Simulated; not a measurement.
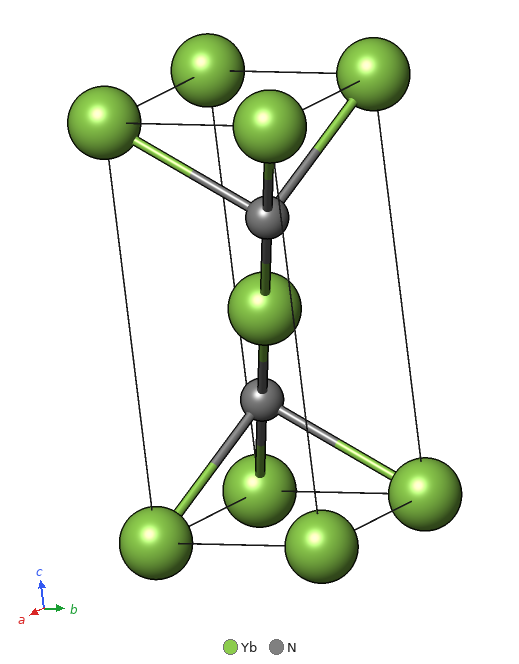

This ball-and-stick model is shown slightly off an axis. The cell (the run's own, in a reduced setting) is drawn as a box.

```cif
data_structure
_symmetry_space_group_name_H-M 'P 1'
_symmetry_Int_Tables_number 1
_cell_length_a 3.3902
_cell_length_b 3.3902
_cell_length_c 5.8720
_cell_angle_alpha 73.221
_cell_angle_beta 73.221
_cell_angle_gamma 60.000
_cell_volume 55.11
loop_
_atom_site_label
_atom_site_type_symbol
_atom_site_fract_x
_atom_site_fract_y
_atom_site_fract_z
_atom_site_occupancy
Yb1 Yb 0.00000 0.00000 0.00000 1
Yb2 Yb 0.50000 0.50000 0.50000 1
N1 N 0.75000 0.75000 0.75000 1
N2 N 0.25000 0.25000 0.25000 1
```

Setup: unnamed code, DFT, PAW plane waves, r2SCAN+U; a 500 eV plane-wave basis, k-points about 0.38 Å⁻¹ apart, Fermi-Dirac smearing of 0.1 eV, U_eff = 2.52 eV on Yb f, collinear spins.

Q: Predict the magnetic state of this cell.

A: In the lowest state found: ferromagnetic (within this cell). Site moments: 2 Yb +0.9 μB. The net spin moment of the whole cell is 2.0 μB.

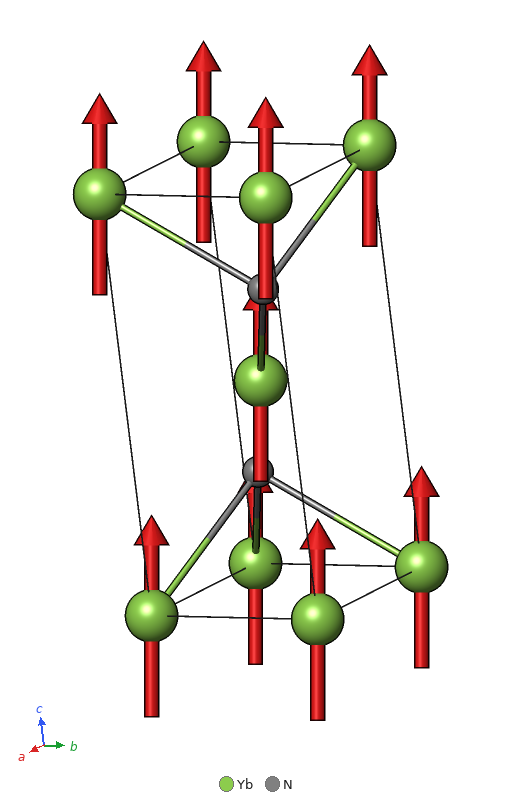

Arrows are the site magnetic moments above 0.25 μB (those induced on non-metal atoms are left out); longer means larger, and red and blue are up and down (without spin-orbit coupling the axis itself is arbitrary).

The geometry is that of a structure as deposited in the Crystallography Open Database, scaled to 100.6 % of the listed volume, without relaxation. An electronic-structure calculation with the program was run on it.

The run behind this (4 atoms in its input) took 2.8 min (wall time) on one thread (processor not recorded). The program was a development build.
